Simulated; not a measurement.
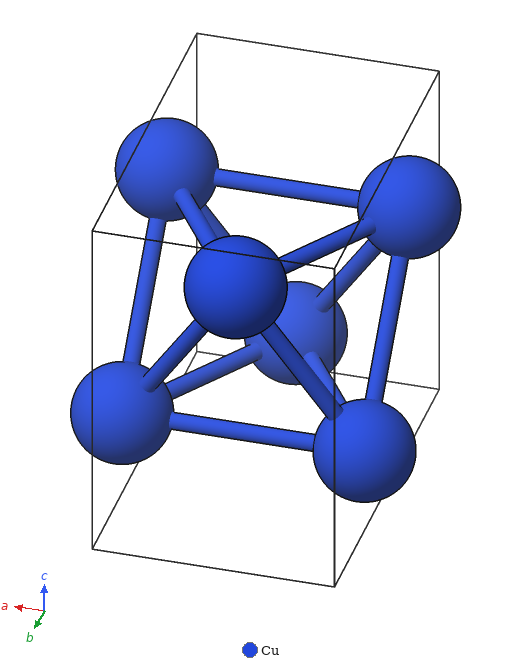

View from a general direction, drawn as a ball-and-stick model. The conventional unit cell is drawn as a box.

Cu, space group Cmcm (No. 63), a = 2.72 Å, b = 4.09 Å, c = 4.09 Å, α = 90.00°, β = 90.00°, γ = 90.00°.

Setup: DFT PBEsol, scalar-relativistic, plane waves, PAW; 420 eV cutoff, k-points about 0.11 Å⁻¹ apart, Gaussian smearing of 0.15 eV, no spin polarisation.

> Does it come out as a metal, or with a gap?

No gap: in this calculation bands cross the Fermi level.

> How far is the cell from zero pressure?

The computed pressure is 0.0 GPa, close to zero. The stress isn't hydrostatic: its largest component is 1.4 GPa in size.

The structure comes from a structure listed in the Materials Project. The cell was then strained or its atoms displaced on purpose. It went into a calculation with the program.

The PBEsol single point behind this (2 atoms in its input) needed 40 s of wall time on 2 threads of Intel Xeon at 2.5 GHz (Skylake/Cascade Lake), with a peak memory of 0.87 GiB. The host was shared, and the program was a development build.
